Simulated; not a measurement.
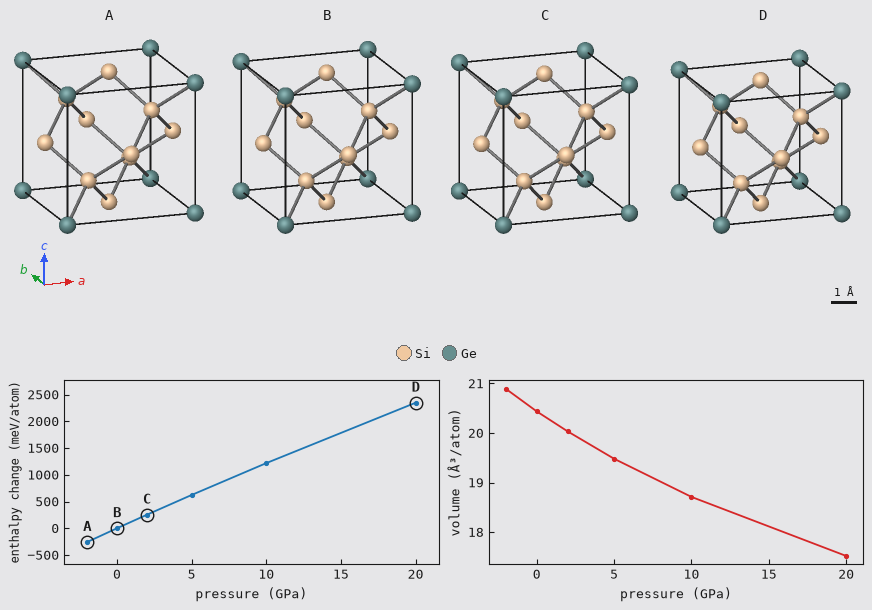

Members of a series of calculations on crystalline Si7Ge (set up in P-43m), marked on the first curve. The picture is a ball-and-stick view of the cell of the calculation, seen slightly off an axis.

The calculation used DFT r2SCAN, scalar-relativistic, plane waves, PAW. Set-up: plane-wave cutoff 500 eV; k-point mesh 8 × 8 × 8; occupations gaussian; smearing width 0.02 eV; no spin polarisation.

> Describe the series.

The structure is relaxed at several pressures. A (pressure −2.0 GPa): enthalpy change −258 meV/atom, volume 20.89 Å³ per atom. B (pressure 0.0 GPa): enthalpy change 0.0 meV/atom, volume 20.44 Å³ per atom. C (pressure 2.0 GPa): enthalpy change 253 meV/atom, volume 20.03 Å³ per atom. D (pressure 20.0 GPa): enthalpy change 2347 meV/atom, volume 17.52 Å³ per atom. The rest compares A with D. The volume changes by −16.1 %, with a = b = c 5.508 → 5.194 Å (−5.7 %). Near-neighbour distances before and after: Ge–Si 2.409 → 2.271 Å, Si–Si 2.377 → 2.242 Å.

Cost: 6 of the runs behind this (inputs of 8 atoms) took 22 to 46 s of wall time each (median 26 s), on 2 threads of Arm Neoverse V2 or Intel Xeon 6975P-C (Granite Rapids). Among them: r2SCAN cell relaxation, 46 s. The hosts were shared with other jobs. The program was a development build.
